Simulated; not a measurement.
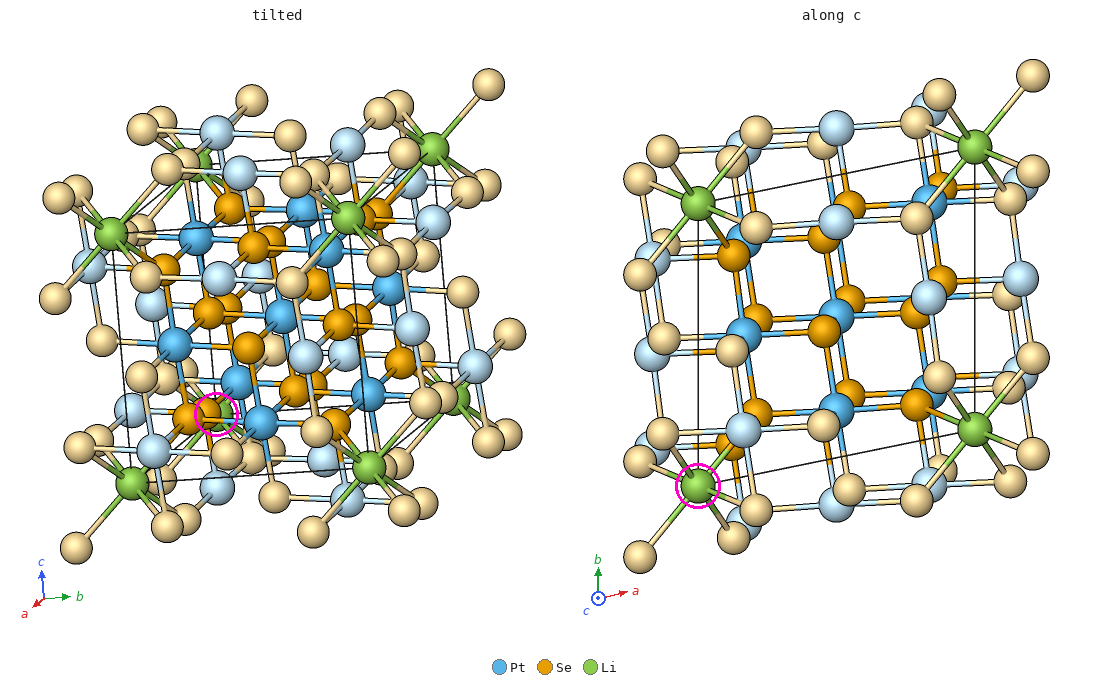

The crystal in a ball-and-stick representation, seen slightly off an axis and along the c axis. One simulation cell is framed, with atoms on its boundary repeated. The first bonded neighbours in the surrounding cells are also shown, in fainter colours.

Cell: a = 9.192 Å, b = 9.192 Å, c = 9.192 Å, α = 75.50°, β = 75.50°, γ = 75.50°.

Bonds shown: Li–Se up to 3.22 Å, Pt–Se up to 3.19 Å (cut-off distances).

The composition is LiPt₉Se₁₈.

### What is Pt bonded to?

Each Pt has six Se in a distorted octahedral arrangement at about 2.5 Å.

### How far does the bonding extend?

With all bonds counted the structure is a three-dimensional framework. Leaving out the bonds to Li, what remains is PtSe2 layers parallel to (111).

The starting point was a structure listed in the Materials Project, repeated into a supercell with a point defect put in. The atoms were relaxed in a fixed cell with DFT PBE, scalar-relativistic, plane waves, PAW.

Timing: the PBE relaxation behind this (28 atoms in its input) needed 9.8 min of wall time on 4 threads of Arm Neoverse V2, with a peak memory of 4.1 GiB. The host was shared, so the time is rough. The program was a development build.
